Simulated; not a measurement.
# CaCd$_{2}$P$_{2}$: what the fields show

```
CELL_PARAMETERS angstrom
4.27374 0.00000 0.00000
-2.13687 3.70116 0.00000
0.00000 0.00000 6.99908
ATOMIC_POSITIONS crystal
Ca 0.00000 0.00000 0.00000
Cd 0.33333 0.66667 0.63896
Cd 0.66667 0.33333 0.36104
P 0.33333 0.66667 0.25427
P 0.66667 0.33333 0.74573
```

Space group P-3m1; changed on purpose from its base cell (shift of P4 along [0 0 1], its symmetry partners moved alike: +0.105 A in the relaxed cell; volume per atom at fixed shape 22.1420); not relaxed (largest force 0.9 eV/Å); computed pressure about 3 GPa in this cell.

Computed with DFT PBE, scalar-relativistic, plane waves, PAW.

The density is the valence pseudo-density of a PAW calculation; it isn't the true density close to the nuclei.

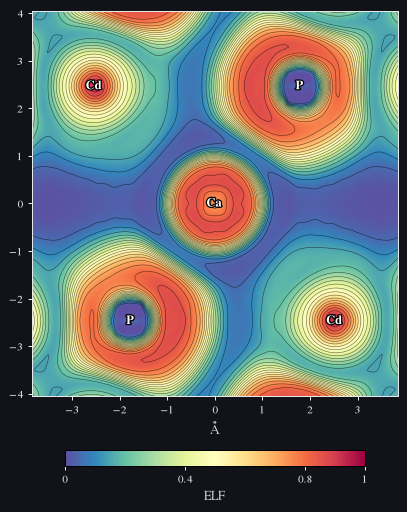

Figure 1. Electron localisation function on the (110) plane of the conventional cell.

Question: What do the fields say about this system?

Answer: The plane passes through Ca, Cd and P nuclei. Ca–P (3.04 Å): the ELF peaks at about 0.85 in the valence shell of P, 1.0 Å from its nucleus, and is about 0.35 at the midpoint. The features right at Ca and Cd lie inside the PAW spheres, where the map follows smoothed inner orbitals and isn't to be read closely.

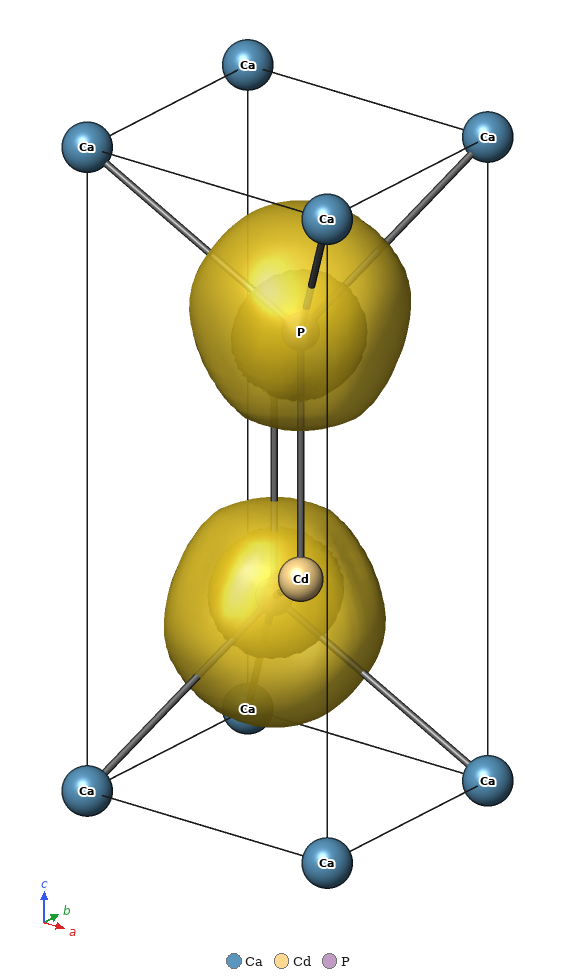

Figure 2. Isosurface of the electron localisation function at 0.75 (yellow), seen slightly off an axis. Core shells and regions of very low density are left out. Sticks mark near contacts.

Question: Describe the localisation domains.

Answer: The ELF exceeds this value in two regions wrapped around P (the valence shell of each), counted in one cell of 5 atoms. Regions shared between cells count once. Along the contacts the grid gives the following. Cd–P (2.58 Å): the ELF peaks at about 0.85 in the valence shell of P, 0.8 Å from its nucleus, and is about 0.35 at the midpoint.

Question: Metal or insulator at this level of theory?

Answer: It is gapped, with a Kohn–Sham gap of 0.90 eV on the k-point mesh (the band edges may lie off the mesh, which would make the gap smaller).

Cost: the PBE single point behind this (5 atoms in its input) needed 25 s of wall time on one thread of Arm Neoverse N1, with a peak memory of 0.42 GiB. The command was `dft run input.yaml --threads 1 --pin off --max-ram 2048MiB --backend cpu --events-out ev --progress --plain --runs-dir out`. The host was shared, so the time is rough. The program was a development build.
